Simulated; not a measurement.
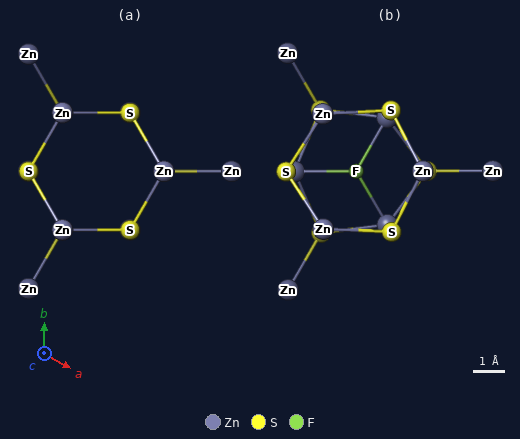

Left: perfect ZnS. Right: the same region with one point defect, after relaxing the atoms in a supercell of 48 sites. The picture is a ball-and-stick view of the atoms within 4.6 Å of one point, in a slice 4.2 Å thick across the line of sight, seen along the c axis.

These are results of an electronic-structure code, DFT PBE, scalar-relativistic, plane waves, PAW, not measurements. (plane-wave cutoff 420 eV; k-point mesh 2 × 2 × 2; occupations gaussian; smearing width 0.01 eV; mesh shifted by (0.5, 0.5, 0.5); no spin polarisation) The cell is small and the k-mesh coarse, so the numbers are rough. A uniform background neutralises the charged cell. The axes drawn are those of the host's conventional cell.

Question: Which defect is it?

Answer: An extra fluorine atom is put between the host's atoms (an interstitial).

The charge state of the cell is −1.

Question: What does the relaxation do around it?

Answer: The F atom starts with 3 Zn at 2.49 Å, 6 S at 2.54 to 2.93 Å around its place and ends with 3 Zn at 2.16 Å. Of the host's atoms, a zinc atom moves furthest from its site, by 0.21 Å.

Wall time of the runs, where recorded: PBE single point (48 atoms), 40 s; PBE relaxation (49 atoms), 95 s. They ran on 4 threads of Arm Neoverse V1. The times give a sense of scale, and aren't a controlled comparison. The machines were shared, so the times are rough. The program was a development build.
